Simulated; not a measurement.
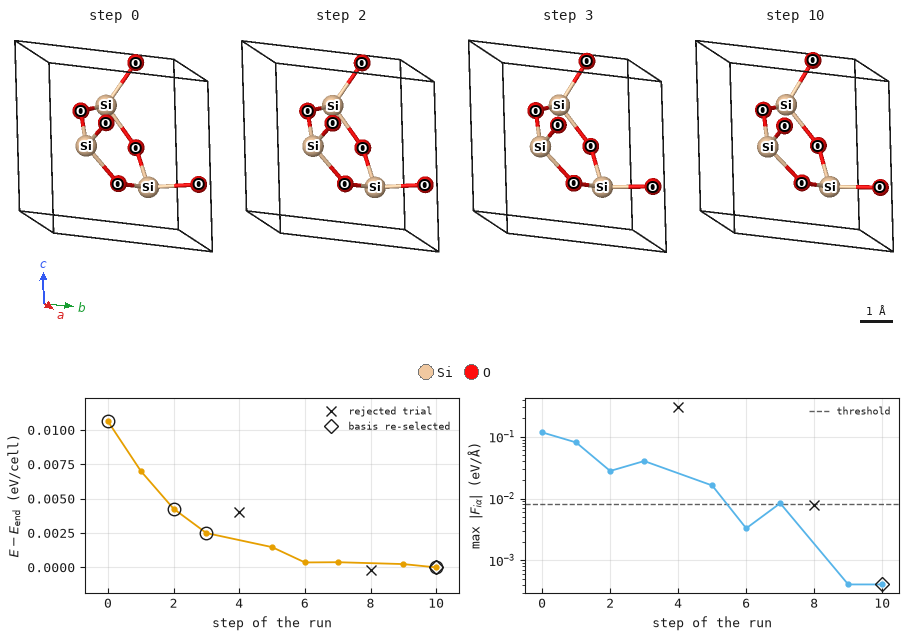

Frames of a relaxation of a crystal of SiO2 (set up in R3), marked on the history of the run. Style: ball-and-stick. Shown: the cell of the calculation, from a free direction.

Case: mode 4 (46.9 1/cm) frozen in at 0.15 Å; cell and atoms relaxed.

The calculation used DFT PBE, scalar-relativistic, plane waves, PAW. Settings: plane-wave cutoff 420 eV; k-point mesh 6 × 6 × 6; occupations gaussian; smearing width 0.05 eV; no spin polarisation; cell and atoms relaxed; force threshold 0.008 eV/Å; at most 80 steps.

Q: What happens along the run?

A: The largest moves relative to the cell, 0.15 Å, are those of O atoms. By element the largest moves are O 0.15 Å, Si 0.04 Å. Cell: a = b = c 5.336 → 5.337 Å (0.0 %). Volume +0.1 %. Some distances before and after: O–Si 1.631 → 1.624 Å. The space group (tolerance 0.01 Å) goes from R3 (No. 146) to R32 (No. 155). The energy falls by 10.6 meV per cell of the calculation in 7 accepted moves (10 points after the start). Largest force component: 0.12 eV/Å at the start, 0.00041 eV/Å at the end. Pressure: −0.89 GPa at the start and 0.00 GPa at the end. The line search rejected the trial steps at points 4, 8 of the run, counted from 0. At 1 point the geometry stayed and the basis and grid were re-selected for the new cell (energy shift of 0.2 meV per cell of the calculation at most each time). Energy changes below include the shifts from bases selected anew. From step 0 to 2: volume −0.6 %, energy −6.4 meV per cell of the calculation. From step 2 to 3: O atoms move most (0.09 Å), volume +0.9 %, energy −1.8 meV per cell of the calculation. From step 3 to 10: O atoms move most (0.05 Å), volume −0.2 %, energy −2.5 meV per cell of the calculation.

```json
{"step": "0", "E − E(0), meV/atom": "0.00", "largest force component, eV/Å": "0.1177", "pressure, GPa": "-0.89", "volume, Å³/atom": "16.371", "note": ""}
{"step": "1", "E − E(0), meV/atom": "-0.40", "largest force component, eV/Å": "0.0808", "pressure, GPa": "-0.47", "volume, Å³/atom": "16.326", "note": ""}
{"step": "2", "E − E(0), meV/atom": "-0.71", "largest force component, eV/Å": "0.0279", "pressure, GPa": "0.06", "volume, Å³/atom": "16.277", "note": ""}
{"step": "3", "E − E(0), meV/atom": "-0.90", "largest force component, eV/Å": "0.0404", "pressure, GPa": "-0.01", "volume, Å³/atom": "16.416", "note": ""}
{"step": "4", "E − E(0), meV/atom": "-0.74", "largest force component, eV/Å": "0.3074", "pressure, GPa": "-0.16", "volume, Å³/atom": "16.409", "note": "rejected"}
{"step": "5", "E − E(0), meV/atom": "-1.02", "largest force component, eV/Å": "0.0163", "pressure, GPa": "-0.01", "volume, Å³/atom": "16.398", "note": ""}
{"step": "6", "E − E(0), meV/atom": "-1.14", "largest force component, eV/Å": "0.0033", "pressure, GPa": "0.00", "volume, Å³/atom": "16.381", "note": ""}
{"step": "7", "E − E(0), meV/atom": "-1.14", "largest force component, eV/Å": "0.0084", "pressure, GPa": "-0.06", "volume, Å³/atom": "16.385", "note": ""}
{"step": "8", "E − E(0), meV/atom": "-1.20", "largest force component, eV/Å": "0.0078", "pressure, GPa": "0.13", "volume, Å³/atom": "16.362", "note": "rejected"}
{"step": "9", "E − E(0), meV/atom": "-1.15", "largest force component, eV/Å": "0.0004", "pressure, GPa": "0.00", "volume, Å³/atom": "16.380", "note": ""}
{"step": "10", "E − E(0), meV/atom": "-1.18", "largest force component, eV/Å": "0.0004", "pressure, GPa": "0.00", "volume, Å³/atom": "16.380", "note": "same geometry, new basis"}
```

Timing: the PBE cell relaxation behind this (9 atoms in its input) took 3.4 min of wall time on 2 threads of Arm Neoverse N1, with a peak memory of 0.44 GiB. Launch command: `dft run input.yaml --threads 2 --pin off --max-ram 5120MiB --backend cpu --events-out ev --progress --plain --runs-dir out`. The host was shared with other jobs. The program was a development build.
